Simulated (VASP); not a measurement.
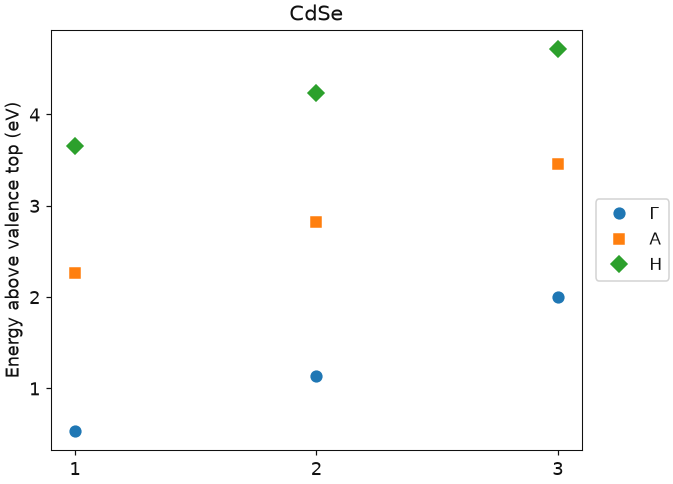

Lowest conduction level at each named k point, counted from the valence-band top at Γ, by several methods on one cell of wurtzite CdSe, space group P6_3mc (No. 186), 4 atoms in the cell; a = 4.311 Å, c = 7.032 Å (hexagonal axes). All runs are without spin-orbit coupling and carry no moments.

Which column is which method? They are r2SCAN, TB-mBJ and PBEsol.

1 is PBEsol; 2 is r2SCAN; 3 is TB-mBJ.

```csv
method,program,Γ (eV),A (eV),H (eV)
PBEsol,VASP,0.53,2.26,3.66
r2SCAN,VASP,1.14,2.82,4.23
TB-mBJ,VASP,2.00,3.46,4.72
```

Does r2SCAN shift these levels rigidly from PBEsol?

The shifts are +0.61 eV at Γ, +0.56 eV at A and +0.57 eV at H, and at points that aren't plotted +0.40 eV (K): over the named points that both runs hold, a spread of 0.21 eV on a mean of 0.53 eV, so one shift doesn't describe them.

Settings. PBEsol: VASP PAW PBE potentials, release 64 (Cd, Se), 9×9×6 k mesh, 520 eV cutoff, Gaussian smearing of 0.02 eV (VASP 6.6.1). r2SCAN: VASP PAW PBE potentials, release 64 (Cd, Se), 9×9×6 k mesh, 520 eV cutoff, Gaussian smearing of 0.02 eV (VASP). TB-mBJ: VASP PAW PBE potentials, release 64 (Cd, Se), 9×9×6 k mesh, 520 eV cutoff, Gaussian smearing of 0.02 eV (VASP 6.6.1).

The PAW data sets were made with another functional. Spin-orbit coupling is left out, which matters for Se. The cell was derived from a database entry in an earlier step, so it needn't be the measured one. LDA, GGA and most meta-GGA functionals understate gaps. TB-mBJ: this is a model potential built to give gaps, with no total energy.

Wall time of the runs with 4 atoms in the input: PBEsol band structure, 5.5 min; TB-mBJ band structure, 12 min; r2SCAN band structure, 23 min. They ran on one MPI rank of Intel Xeon Platinum 8259CL (Skylake/Cascade Lake). Launch command: `mpirun -np 1 vasp_std > vasp.out`. This isn't a like-for-like benchmark. The hosts were shared, so the times are rough.
